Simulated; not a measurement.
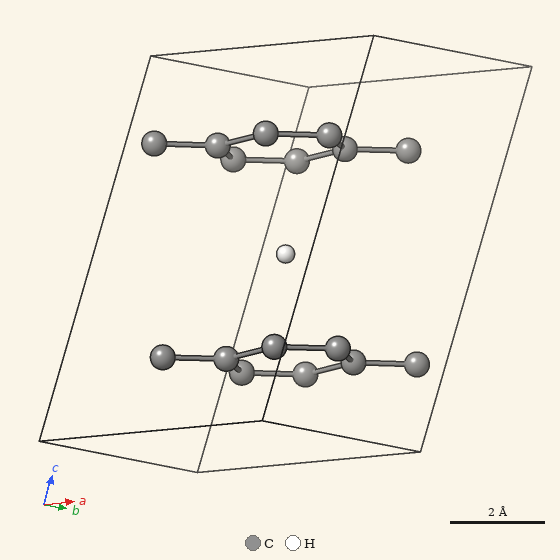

An orthographic ball-and-stick view of the structure, from a general direction. The edges of the supercell are marked. The host is C, in a cell of 16 sites, and the cell is neutral.

**Describe the defect.**

An interstitial hydrogen atom. It has no bonds drawn to it.

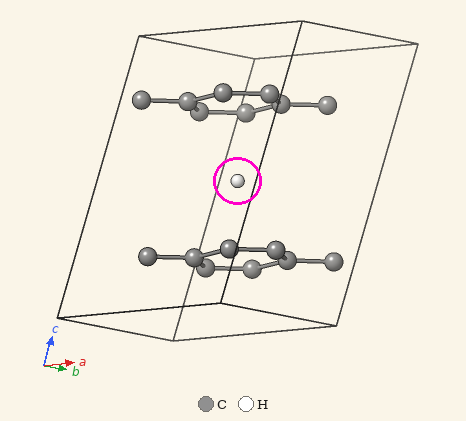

The same cell with a ring at the defect's site.

The atoms were relaxed in the host's cell with DFT PBE, scalar-relativistic, plane waves, PAW.

Time and hardware: the PBE relaxation behind this (17 atoms in its input) needed 88 s of wall time on 4 threads of Arm Neoverse V1, with a peak memory of 1 GiB. The machine was shared, so the time is rough. The program was a development build.
